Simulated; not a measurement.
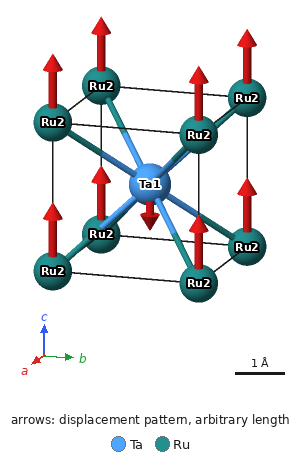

The lowest optical mode of solid TaRu, space group Pm-3m (No. 221), at the zone centre. The red arrows are the displacements of the atoms (eigenvector over the root of the mass), of arbitrary overall length and sign. The picture is a ball-and-stick view of the cell of the calculation, seen slightly off an axis.

Computed with an electronic-structure code, DFT PBEsol, scalar-relativistic, plane waves, PAW. (plane-wave cutoff 420 eV; k-point mesh 16 × 16 × 16; occupations fermi dirac; smearing width 0.15 eV; no spin polarisation)

The frequencies depend somewhat on the k-mesh and the smearing.

Is this crystal at a minimum with respect to the drawn distortion?

Yes: this softest mode has a real frequency, and so have all others here. That speaks for this wave vector alone: the rest of the zone isn't judged here. This is the T₁u mode (triply degenerate; one member of the set is drawn) at 18.0 meV, the only optical level, infrared-active by symmetry. The Ru sublattice moves against the Ta sublattice, along c; the kinetic energy is shared as Ru 64 %, Ta 36 %. In this calculation the crystal has no gap, so free carriers would screen its infrared response.

Timing: a run of the PBEsol phonon calculation behind this took 18 min (wall time) on 2 threads of Intel Xeon Platinum 8375C (Ice Lake), with a peak memory of 3.4 GiB. The command was `dft run input.yaml --threads 2 --pin off --max-ram 6144MiB --backend cpu --events-out ev --progress --plain --runs-dir out`. The host was shared, and the program was a development build.
